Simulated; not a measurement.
## Mo2N: a failed or faulty run and its cure

System: Mo2N (I4₁/amd, 6 atoms in the cell).
Method of run 1: DFT, PBE, plane waves, PAW.

The structure derives from an entry of the Crystallography Open Database. Text and figures count atoms from 1; the logs count them from 0 in places.

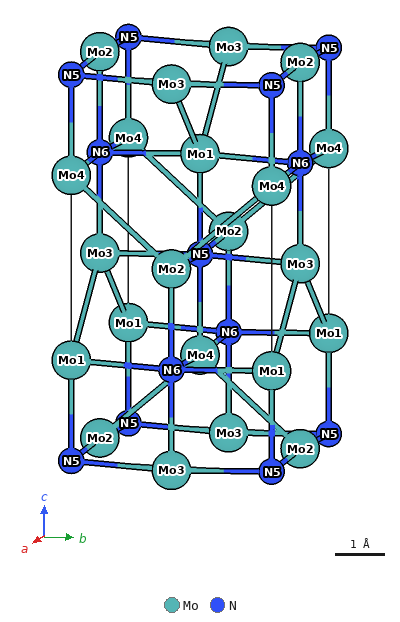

Fig. 1: The structure as given in the input (ball-and-stick view of the cell 2 times as large as that of the calculation, set on its symmetry axes, seen slightly off an axis; atoms are numbered from 1 in the order of the input). An atom can appear more than once, as a periodic image.

**The input, run 1**
```yaml
crystal:
  lattice:
    - [-2.1267205542, 2.1267205542, 4.0147030814]
    - [2.1267205542, -2.1267205542, 4.0147030814]
    - [2.1267205542, 2.1267205542, -4.0147030814]
  atoms:
    - { symbol: Mo, position: [0.2606816706, 0.2606816706, 0.0] }
    - { symbol: Mo, position: [0.0106816706, 0.5106816706, 0.5] }
    - { symbol: Mo, position: [0.4893183294, 0.9893183294, 0.5] }
    - { symbol: Mo, position: [0.7393183294, 0.7393183294, 0.0] }
    - { symbol: "N", position: [0.0, 0.0, 0.0] }
    - { symbol: "N", position: [0.75, 0.25, 0.5] }
basis:
  ecutwfc: 420
kpoints:
  mp_grid: { grid: [16, 16, 16] }
hamiltonian:
  xc: pbe
scf:
  occupations: { method: gaussian, width: 0.15 }
  convergence: { dr2_threshold: -1.0e-06 }
  max_iter: 50
output:
  forces: true
  eigenvalues: true
  stress: true
```

Command:
```bash
dft run input.yaml --threads 1 --pin off --max-ram 2560MiB --backend cpu --events-out ev --progress --plain --runs-dir out
```

Hardware: 1 thread of Arm Neoverse V2, 24 GiB of memory available, shared host.

**Output (run 1)**
```
Error: invalid value for `scf.convergence.dr2_threshold`: must be finite and > 0; got -0.000001 eV
```

### What went wrong, and how is the input to be mended?

This input holds a deliberate fault: a threshold that can't be met (`scf.convergence.dr2_threshold`). The program refused the input: “invalid value for `scf.convergence.dr2_threshold`: must be finite and > 0; got -0.000001 eV”

A run of the same system that converges differs from this input as follows (lines with − go, lines with + come):
```diff
-  convergence: { dr2_threshold: -1.0e-06 }
-  max_iter: 50
```

**Output, shortened to warnings, some set-up lines, iterations and results (run 2)**
```
Basis set: ecut = 420 eV, 1405 PW (Γ), exchange–correlation on 72×72×72 points (8 copies of the dense FFT grid, shifted against one another)
Symmetry: 16 space group operations
k-points: 349 of 4096
Initial density: superposition of atomic densities (neutral atoms: chi_scale 0, normalization atom), corrected by the library's trained network
[...]
SCF iter   1: F=—  HF=-20593.731913 eV  |F-HF|=—  |Δ(HF+E_count)|=         —  Δρ=4.81e-3  dr2=7.35e-3  ethr=1.77e-3  ⟨swp⟩=5.0  Hψ=49695  notcnv=0
SCF iter   2: F=—  HF=-20593.733993 eV  |F-HF|=—  |Δ(HF+E_count)|=   2.08e-3  Δρ=2.67e-3  dr2=1.99e-3  ethr=1.11e-5  ⟨swp⟩=2.1  Hψ=22877  notcnv=0
SCF iter   3: F=—  HF=-20593.735002 eV  |F-HF|=—  |Δ(HF+E_count)|=   1.01e-3  Δρ=4.19e-4  dr2=9.05e-5  ethr=3.02e-6  ⟨swp⟩=2.5  Hψ=21179  notcnv=0
SCF iter   4: F=—  HF=-20593.735005 eV  |F-HF|=—  |Δ(HF+E_count)|=   2.70e-6  Δρ=8.89e-5  dr2=3.75e-6  ethr=1.37e-7  ⟨swp⟩=2.5  Hψ=20626  notcnv=0
SCF iter   5: F=-20593.735005 eV  HF=-20593.735005 eV  |F-HF|=1.52e-8  |Δ(HF+E_count)|=   6.88e-7  Δρ=1.22e-5  dr2=6.09e-8  ethr=5.68e-9  ⟨swp⟩=2.1  Hψ=19016  notcnv=0
SCF iter   6: F=-20593.735005 eV  HF=-20593.735005 eV  |F-HF|=2.22e-10  |Δ(HF+E_count)|=   3.00e-8  Δρ=1.74e-6  dr2=1.23e-9  ethr=9.23e-11  ⟨swp⟩=5.1  Hψ=51176  notcnv=0
SCF 1 converged in 6 iterations: F = -20593.735005 eV  dr2 = 1.23e-9
SCF converged after 6 iterations
Free energy (F): -20593.735005 eV
Harris-Foulkes:  -20593.735005 eV  (|F-HF|=2.22e-10)
Internal energy: -20593.685705 eV  (E = F + TS)
E sigma→0 (E₀):  -20593.710355 eV
Entropy (-TS):   -0.049300 eV (-8.217 meV/atom)
Fermi energy:    20.779457 eV
--- Per-component energies (eV) ---
  E_band       = -170.899769
  E_kinetic    = 2030.184485
  E_local      = -3430.815792  (includes V_loc(G=0)·N_el)
  E_nonlocal   = 660.843465
  E_hartree    = 1126.248474
  E_xc         = -855.411440
  E_vxc        = -1070.833174  (∫ρ·V_xc dr)
  E_paw        = -13058.936189  (= ΣΔE_a)
  E_vpaw       = -612.776332  (= ΣTr[D̂ρ^β])
  E_aug_tail   = 0.000415  (compensation charges beyond the density's cutoff)
  E_ewald      = -7065.799124
  E_smearing   = -0.049300  (= −TS)
  E_closure    = 0.000000  (closes the sum)
  Σ components = -20593.735005   (vs F -20593.735005, Δ=0.00e0)
--- Forces (eV/Å), atoms counted from 1 ---
  atom   1  Mo     0.00000000    -0.00000000     0.01021397
  atom   2  Mo     0.00000000    -0.00000000     0.01021397
  atom   3  Mo     0.00000000    -0.00000000    -0.01021397
  atom   4  Mo     0.00000000     0.00000000    -0.01021397
  atom   5  N      0.00000000    -0.00000000     0.00000000
  atom   6  N      0.00000000    -0.00000000     0.00000000
  max |Σ_I F_I| component: 4.55e-18 eV/Å
--- Stress (GPa, compression-positive) ---
        0.029727       0.000000       0.000000
        0.000000       0.029727       0.000000
        0.000000       0.000000       0.089512
  P = ⅓ Tr σ = 0.0497 GPa (0.497 kbar)
```

**The two runs side by side**

```csv
quantity,run 1,run 2
outcome,refused,converged
free energy per atom (eV),–,−3432.2892
gap on the mesh (eV),–,0.00
pressure (GPa),–,0.05
volume per atom (Å³),–,12.11
largest force (eV/Å),–,0.010
SCF iterations,–,6
irreducible k-points,–,349
plane waves at Γ,–,1405
```
